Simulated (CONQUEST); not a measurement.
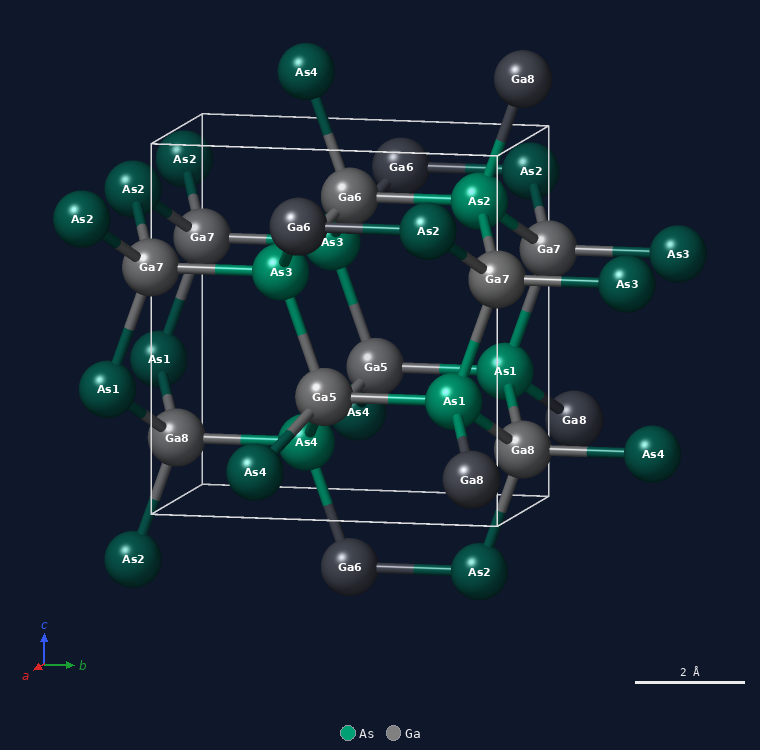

The structure as given in the input (ball-and-stick view of the cell of the calculation, seen slightly off an axis; neighbours outside the cell are drawn fainter; atoms are numbered from 1 in the order of the input). Near neighbours in the crystal (not all of them lie inside the picture): As has 4 Ga at 2.45 to 2.46 Å; Ga has 4 As at 2.45 to 2.46 Å.

**Run report: GaAs, single-point calculation**

System: GaAs (8 atoms in the cell).
Method: Kohn-Sham DFT of a periodic cell, PBEsol, PseudoDojo NC PBEsol, no spin polarisation (CONQUEST 1.3).

The structure derives from a Materials Project entry.

**Log**
```
Simulation cell dimensions:     7.5468 a0 x    12.4459 a0 x    13.0714 a0

      Atomic coordinates (a0)
         Atom         X         Y         Z  Species
            1    0.0000   10.8780    4.3571        1
            2    3.7734   10.8780   10.8929        1
            3    0.0000    4.6550    8.7143        1
            4    3.7734    4.6550    2.1786        1
            5    0.0000    6.2228    4.3571        2
            6    3.7734    6.2228   10.8929        2
            7    0.0000   12.4457    8.7143        2
            8    3.7734   12.4457    2.1786        2

         Monkhorst-Pack mesh:   7 x   4 x   4 gamma-centred
        This calculation includes non-local pseudopotentials,
         with a maximum core radius of      7.96143864

    Job title: GaAs
    Job to be run: static calculation

    Ground state search:
      Support functions represented with PAO basis
      1:1 PAO to SF mapping
      Non-spin-polarised electrons
      Solving for the K matrix using diagonalisation
      Using Fermi-Dirac smearing

    Integration grid size:     40 x   64 x   72

    Integration grid spacing:  0.189 a0 x 0.194 a0 x 0.182 a0

    Number of species:  2
    --------------------------------------------------------
    |   #  mass (au)  Charge (e)  SF Rad (a0)  NSF  Label  |
    --------------------------------------------------------
    |   1     74.920      15.000        7.195   18  As     |
    |   2     69.720      13.000        8.168   18  Ga     |
    --------------------------------------------------------
          SCF tolerance:                 0.00000100
          SCF iterations:               100

    LibXC version:  6. 2. 2
    Using the GGA functional Perdew, Burke & Ernzerhof SOL
    Using the GGA functional Perdew, Burke & Ernzerhof SOL

           radial cut-off to be used is taken to be max PAO cut-off radius for this species:    6.879799

           greatest ang. mom. for making density from PAOs:  2

           radial cut-off to be used is taken to be max PAO cut-off radius for this species:    7.961439

           greatest ang. mom. for making density from PAOs:  2
    Minimum blocs/proc is     2880. Maximum blocs/proc is     2880
    set_atom_dens: In set_atomic_density, electrons :     112.000000000000
 matrix_size & matrix_size_padH =          144         144

    Screened ion int: energy:    -571.133812668979 Ha

    new_SC_potl: Starting.  Tolerance:  0.10000E-05

    PulayMixSC: Starting Pulay mixing, A_up =  0.500 A_dn =  0.500
    PulayMixSC: Spin non-polarised calculation.
          Harris-Foulkes Energy            :      -729.175713169142682 Ha
          GroundState Energy (E-(1/2)TS)   :      -729.175713369916480 Ha
          Free Energy (E-TS)               :      -729.175713570690277 Ha
          DFT Total Energy                 :      -729.114245723834642 Ha
          Total number of electrons        :       112.000000000007091
    PulayMixSC: Pulay iteration     1 residual:              0.12151E-02
          Harris-Foulkes Energy            :      -729.143006664575068 Ha
          GroundState Energy (E-(1/2)TS)   :      -729.143009231964811 Ha
          Free Energy (E-TS)               :      -729.143011799354554 Ha
          DFT Total Energy                 :      -729.140031860045724 Ha
          Total number of electrons        :       112.000047119976301
    PulayMixSC: Pulay iteration     2 residual:              0.43605E-03
          Harris-Foulkes Energy            :      -729.140799267049260 Ha
          GroundState Energy (E-(1/2)TS)   :      -729.140801712749635 Ha
          Free Energy (E-TS)               :      -729.140804158450123 Ha
          DFT Total Energy                 :      -729.140596588766925 Ha
          Total number of electrons        :       112.000077377303583
    PulayMixSC: Pulay iteration     3 residual:              0.14005E-03
          Harris-Foulkes Energy            :      -729.140636436012073 Ha
          GroundState Energy (E-(1/2)TS)   :      -729.140639138681877 Ha
          Free Energy (E-TS)               :      -729.140641841351680 Ha
          DFT Total Energy                 :      -729.140632211966704 Ha
          Total number of electrons        :       112.000091389417449
    PulayMixSC: Pulay iteration     4 residual:              0.27041E-04
          Harris-Foulkes Energy            :      -729.140633914155728 Ha
          GroundState Energy (E-(1/2)TS)   :      -729.140636593877957 Ha
          Free Energy (E-TS)               :      -729.140639273600073 Ha
          DFT Total Energy                 :      -729.140633777953440 Ha
          Total number of electrons        :       112.000093661443316
    PulayMixSC: Pulay iteration     5 residual:              0.34973E-05
          Harris-Foulkes Energy            :      -729.140633849725191 Ha
          GroundState Energy (E-(1/2)TS)   :      -729.140636523397120 Ha
          Free Energy (E-TS)               :      -729.140639197069163 Ha
          DFT Total Energy                 :      -729.140633846895184 Ha
          Total number of electrons        :       112.000093565411476
    PulayMixSC: Pulay iteration     6 residual:              0.28495E-06
    PulayMixSC: Reached SCF tolerance of  0.28495E-06 after      6 iterations
      | Number of electrons      =       112.000094
      |* band energy as 2Tr[K.H] =      -100.433250890039190 Ha
      |  screened ion-ion energy =      -571.133812668979431 Ha
      |  Ha correction           =         1.720051287628571 Ha
      |  XC correction           =       -59.293634854344646 Ha
      | GS Energy as E-(1/2)TS   =      -729.140636523397120 Ha
      | Free Energy as E-TS      =      -729.140639197069163 Ha
      |* Harris-Foulkes energy   =      -729.140633849725191 Ha
      |* DFT total energy        =      -729.140633846895184 Ha
      |  estimated accuracy      =        -0.000000002830006 Ha

    force: Forces on atoms (Ha/a0)
    force:  Atom   X              Y              Z
    force:     1  -0.0000000000  -0.0002619529   0.0000488368
    force:     2  -0.0000000000  -0.0002619529   0.0000488368
    force:     3  -0.0000000000  -0.0002619529  -0.0000488368
    force:     4  -0.0000000000  -0.0002619529  -0.0000488368
    force:     5  -0.0000000000   0.0004903463  -0.0000441155
    force:     6  -0.0000000000   0.0004903463  -0.0000441155
    force:     7  -0.0000000000   0.0004903463   0.0000441269
    force:     8  -0.0000000000   0.0004903463   0.0000441269

    force: Maximum force :        0.00049035(Ha/a0) on atom         5 in y direction
    force: Force Residual:        0.00039585 Ha/a0
    force: Total stress:         -0.65195066     0.00000000     0.00000000 GPa
                             0.00000000    -0.42769886     0.00000000
                             0.00000000     0.00000000    -0.34757971
    force: Average pressure:      0.47574308 GPa

    force: Finished force
    get_E_and_F: Change in energy during last step of electronic optimisation:  0.64431E-07

    BIBLIOGRAPHY: Please consider citing the following references in the conquest.bib file

    CONQUEST:         Bowler2002pt, Miyazaki2004, Nakata2020
    Basis:            Bowler2019
    DM:               Bowler:2006xr
    Pseudopotentials: Hamann2013, Bowler2019
    XC references from LibXC:
```

**File coords.dat**
```
    7.5467921912     0.0000000000     0.0000000000
    0.0000000000    12.4459425960     0.0000000000
    0.0000000000     0.0000000000    13.0714275095
8
  0.0000000000   0.8740159000   0.3333333330 1 T T T
  0.5000000000   0.8740159000   0.8333333330 1 T T T
  0.0000000000   0.3740159000   0.6666666670 1 T T T
  0.5000000000   0.3740159000   0.1666666670 1 T T T
  0.0000000000   0.4999841000   0.3333333330 2 T T T
  0.5000000000   0.4999841000   0.8333333330 2 T T T
  0.0000000000   0.9999841000   0.6666666670 2 T T T
  0.5000000000   0.9999841000   0.1666666670 2 T T T
```

This output came from the following input.

**Input**
```
IO.Title GaAs
IO.Coordinates coords.dat
IO.FractionalAtomicCoords T
IO.Iprint 2
IO.Iprint_init 1
General.NumberOfSpecies 2
General.PseudopotentialType hamann
AtomMove.TypeOfRun static
AtomMove.FullStress T
Grid.GridCutoff 120
DM.SolutionMethod diagon
Diag.MPMesh T
Diag.GammaCentred T
Diag.MPMeshX 7
Diag.MPMeshY 4
Diag.MPMeshZ 4
Diag.kT 0.00183747
minE.SCTolerance 1e-6
SC.MaxIters 100
IO.AtomChargeOutput T
IO.DumpChargeDensity T
IO.DumpESPot T
%block ChemicalSpeciesLabel
1 74.920 As
2 69.720 Ga
%endblock
```

Command:
```bash
OMP_NUM_THREADS=1 Conquest
```

**Key numbers**

| quantity | value |
| --- | --- |
| outcome | converged |
| space group (tolerance 0.01 Å) | P6₃mc (186) |
| electrons treated | 112 |
| free energy | −19840.9276 eV |
| Fermi energy | −4.610 eV |
| gap on the k-point mesh | 0.46 eV |
| pressure | 0.48 GPa |
| largest force (length of the vector) | 0.025 eV/Å |
| hardware | 1 thread of Intel Xeon @ 2.50GHz (Skylake/Cascade Lake), 64 GiB of memory available, shared host |
| wall time | 2.6 min |
| peak memory | 1.6 GiB |
